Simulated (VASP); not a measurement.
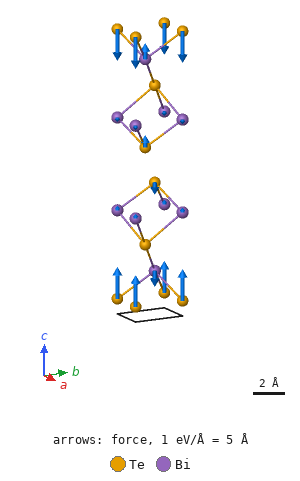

Starting geometry of a slab of composition Bi$_{2}$Te$_{3}$ with the computed forces as blue arrows. The picture is a ball-and-stick view of the cell of the calculation, outlined in the plane, without the vacuum, seen slightly off an axis.

The run lets cell and atoms move.

All numbers below come from VASP 6.6.1, Kohn-Sham DFT of a periodic cell, LDA, VASP PAW LDA potentials, recommended.

Input
```
PREC     = Accurate       # precision mode
ENCUT    = 600            # plane-wave cutoff, eV
EDIFF    = 1E-6           # SCF threshold, eV
ISMEAR   = 0              # smearing method
SIGMA    = 0.03           # smearing width, eV
LREAL    = F              # projectors in reciprocal space
LASPH    = T              # aspherical terms in the spheres
NELM     = 80             # most SCF steps
ALGO     = Normal         # electronic algorithm
ISIF     = 3              # what is computed and relaxed
LWAVE    = F              # write WAVECAR
LCHARG   = F              # write CHGCAR
GGA      = CA             # functional
IBRION   = 2              # ionic algorithm
NSW      = 90             # ionic steps
EDIFFG   = -0.01          # ionic threshold
LATTICE_CONSTRAINTS= .TRUE. .TRUE. .FALSE.
KPAR     = 4
```

Run as
```bash
cat potpaw_LDA.64/Te/POTCAR potpaw_LDA.64/Bi_d/POTCAR > POTCAR
mpirun -np 4 vasp_std > vasp.out
```

> What follows when this structure is relaxed?

It isn't relaxed: the largest force vector, on Te atoms, is 0.42 eV/Å. The final displacements follow the starting forces only in part (cosine between the two patterns 0.40). The largest moves relative to the cell and the layer's centre, 0.11 Å, are those of Te atoms. Largest moves by element: Te 0.11 Å, Bi 0.07 Å. In the plane the drawn cell goes a 4.386 → 4.330 Å (−1.3 %), b 4.386 → 4.330 Å (−1.3 %). Among the contacts that change: Bi–Te 3.074 → 3.024 Å, Bi–Te 3.247 → 3.210 Å. Over 40 geometry steps the energy falls by 83.3 meV per cell of the calculation. Largest force component: 0.42 eV/Å at the start, 0.0079 eV/Å at the end.

The LDA cell relaxation behind this (10 atoms in its input) took 41 min of wall time on 4 MPI ranks of Intel Xeon 6975P-C (Granite Rapids). The host was shared with other jobs.
